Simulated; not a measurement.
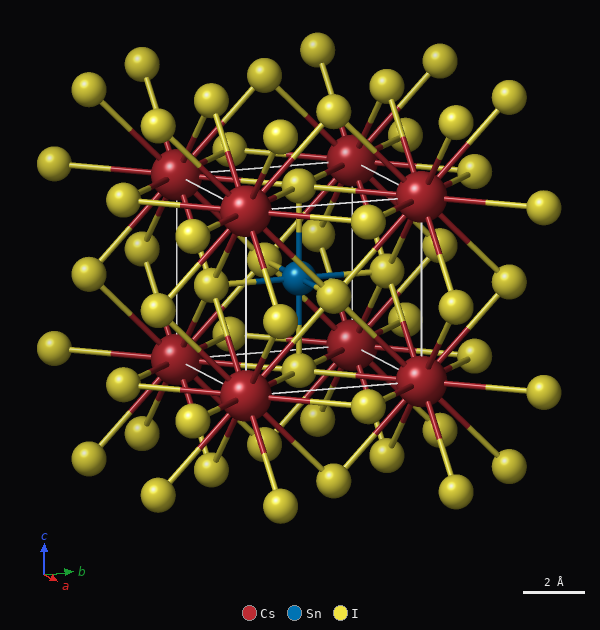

The starting point is a crystal of CsSnI3 (built on the measured structure type) at its r2SCAN-relaxed geometry. A ball-and-stick model of the cell of the calculation, seen slightly off an axis.

Method: DFT, r2SCAN, plane waves, PAW. Set-up: plane-wave cutoff 500 eV; k-point mesh 4 × 4 × 4; occupations fixed; no spin polarisation.

The variant: The cell is strained by +0.7 % along [1 1 0], −0.7 % along [1 −1 0], none along the third axis (volume 0.0 %). The atoms were relaxed with r2SCAN under that strain, and this is a single point on that geometry.

> What does the calculation give for the changed structure?

The energy changes by less than 1 meV per atom. The pressure goes from 0.0 to 0.0 GPa. All forces vanish by symmetry. Near-neighbour distances before and after: Cs–I 4.413 → 4.383 to 4.444 Å. The space group (tolerance 0.01 Å) goes from Pm-3m (No. 221) to Cmmm (No. 65).

Of two timed runs behind this (r2SCAN single point; inputs of 5 atoms), the shorter took 10 s of wall time and the longer 20 s, on 4 threads of Arm Neoverse N1. The hosts were shared with other jobs. The program was a development build.
